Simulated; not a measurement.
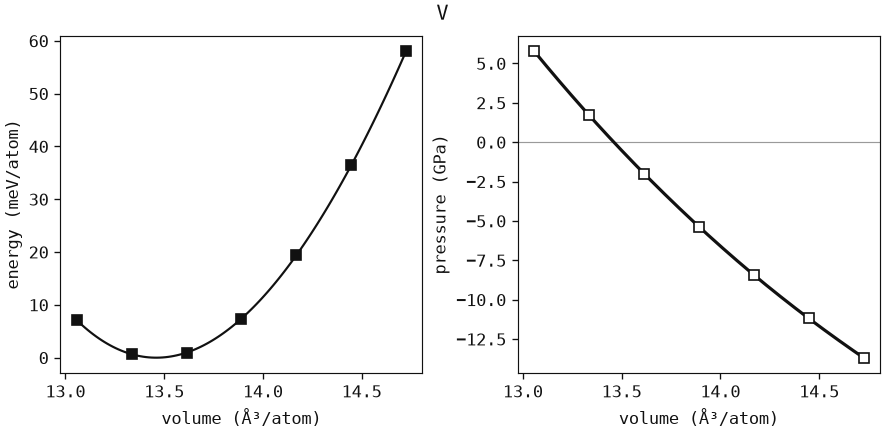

Plotted: energy and pressure against volume for V, space group Im-3m (No. 229).

Cell as given: a = 2.623 Å, b = 2.623 Å, c = 2.623 Å, α = 109.47°, β = 109.47°, γ = 109.47°; 1 atom.

How it was computed, with an electronic-structure code: plane-wave DFT, collinear spins; energies at scaled volumes of the given cell, shape and fractions fixed, counted from the fit's minimum, third-order Birch-Murnaghan fit. Level: PBE, collinear spin.

k mesh 12×12×12; occupations Fermi–Dirac; smearing width 0.05 eV; potentials built-in PAW; wave cutoff 420 eV; density cutoff 1680 eV.

Tabulate the plotted points.

| volume (Å³/atom) | energy (meV/atom) | pressure (GPa) |
| --- | --- | --- |
| 13.06 | 7.09 | 5.77 |
| 13.34 | 0.67 | 1.71 |
| 13.61 | 0.96 | −1.99 |
| 13.89 | 7.39 | −5.36 |
| 14.17 | 19.37 | −8.42 |
| 14.45 | 36.42 | −11.18 |
| 14.72 | 58.01 | −13.68 |

Time and hardware: a run of the PBE equation of state behind this took 16 s of wall time on one thread of Intel Xeon at 2.3 GHz. The host was shared, so the time is rough. The program was a development build.
